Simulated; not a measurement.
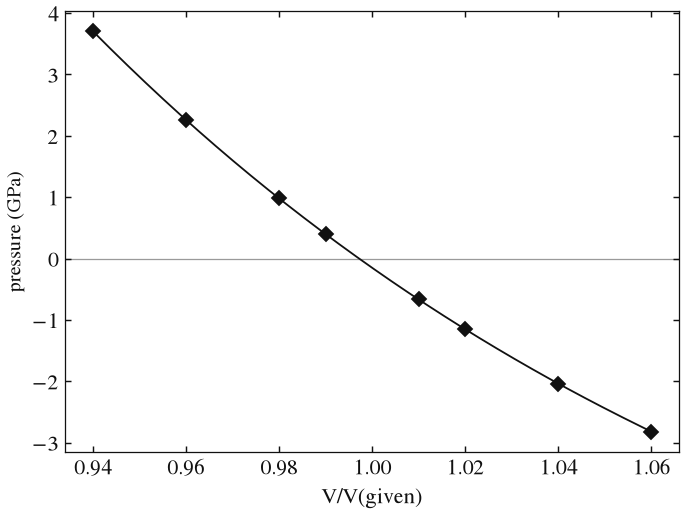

The picture above shows the pressure against V/V(given).

How it was computed, with an electronic-structure code: periodic Kohn-Sham DFT of a crystal at fixed atoms, scaled to the stated factor times the given cell; pressure positive in compression, energy less spherical unpolarised free atoms. Level: PBEsol, no spin-orbit coupling.

Q: For which of these solids was it computed?
A. TlPd₃, I4/mmm (No. 139), 16.1 Å³/atom
B. LaTl₃, Pm-3m (No. 221), 27.6 Å³/atom
C. NaHg₂, P6/mmm (No. 191), 23.6 Å³/atom

A: B, LaTl₃: pressure from −2.823 GPa to 3.708 GPa. The others give: TlPd₃, pressure from −8.2 GPa to 7.5 GPa; NaHg₂, pressure from −1.204 GPa to 2.178 GPa.

For LaTl₃, limits of the calculation: field gradient without spin-orbit coupling on heavy atoms; no gap: field gradients move with the k mesh; no spin-orbit coupling on heavy atoms.

For NaHg₂, limits of the calculation: PAW files made with PBE; field gradient without spin-orbit coupling on heavy atoms; no gap: field gradients move with the k mesh; no spin-orbit coupling on heavy atoms; shape and atomic fractions are frozen while scaling, which makes layered, chain and framework solids too stiff.

For TlPd₃, limits of the calculation: field gradient without spin-orbit coupling on heavy atoms; no gap: field gradients move with the k mesh; no spin-orbit coupling on heavy atoms; shape and atomic fractions are frozen while scaling, which makes layered, chain and framework solids too stiff.

Time and hardware: 17 timed runs behind this (inputs of 3 to 4 atoms) took 7.8 to 62 s of wall time each (median 22 s), on one thread of Arm Neoverse V1 or Arm Neoverse V2. Launch command: `dft run input.yaml --threads 1 --pin off --max-ram 4096MiB --backend cpu --events-out ev --progress --plain --runs-dir out`. The hosts were shared, so the times are rough. The program was a development build.
